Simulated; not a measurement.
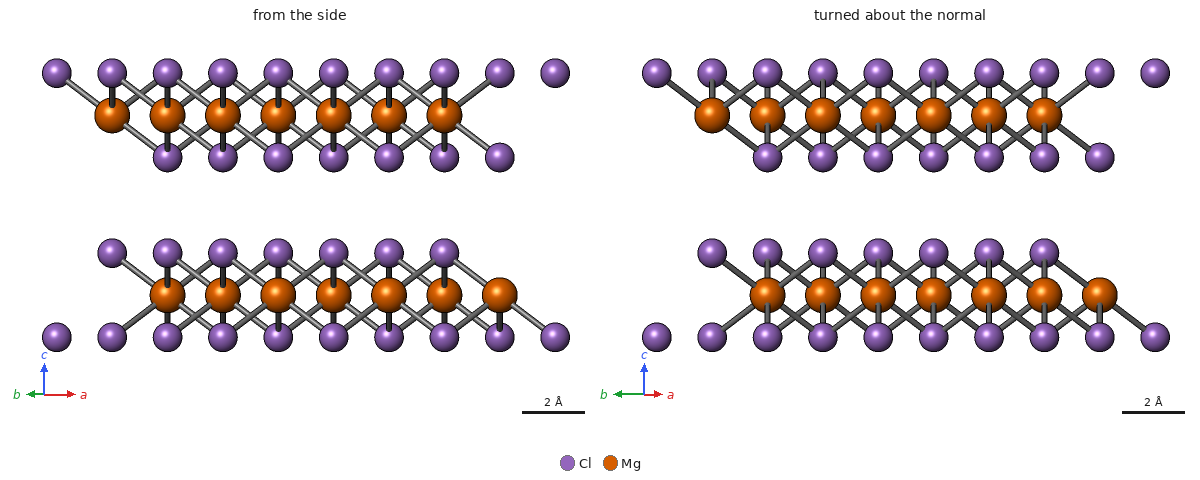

A ball-and-stick picture of a periodic slab, seen from the side and turned about the normal. The surface normal points up in side views; the vacuum is left out. 3×3 cells are drawn in the plane, with atoms at the edges repeated.

The cell holds 2 Mg, 4 Cl. The slab was cut from bulk MgCl2 (R-3m).

> What do the upper and lower surfaces expose?

The top face ends in Cl, the bottom face in Cl. The two faces are alike.

> What is its extent along the surface normal?

About 9 Å from the lowest to the highest atom.

> Give the sequence of planes from the top.

Six planes: Cl / Mg / Cl / Cl / Mg / Cl.

> Which crystal face is exposed?

(0 0 1).

Theory: DFT PBE+D3(BJ), scalar-relativistic, plane waves, PAW. Numerical settings: a basis cut at 420 eV, the zone sampled with 9×9×1 points, Gaussian smearing of 0.05 eV, no spin polarisation.

> Where are the valence and conduction edges, measured from the vacuum above the top face?

The valence edge lies 8.20 eV below it (ionisation potential) and the conduction edge 2.28 eV (electron affinity). These are Kohn-Sham band edges, only estimates of the true removal and addition energies, and on cut faces they can belong to dangling-bond states in place of the bulk bands.

Starting structure: a structure based on an entry of the Crystallography Open Database, from which, or from its relaxed cell, a slab was cut. The atoms were relaxed in a fixed cell with the program, DFT PBE+D3(BJ), scalar-relativistic, plane waves, PAW, but for three held in place.

Run time: a run of the PBE+D3(BJ) relaxation behind this (6 atoms in its input) took 18 s of wall time on one thread (processor not recorded). The program was a development build.
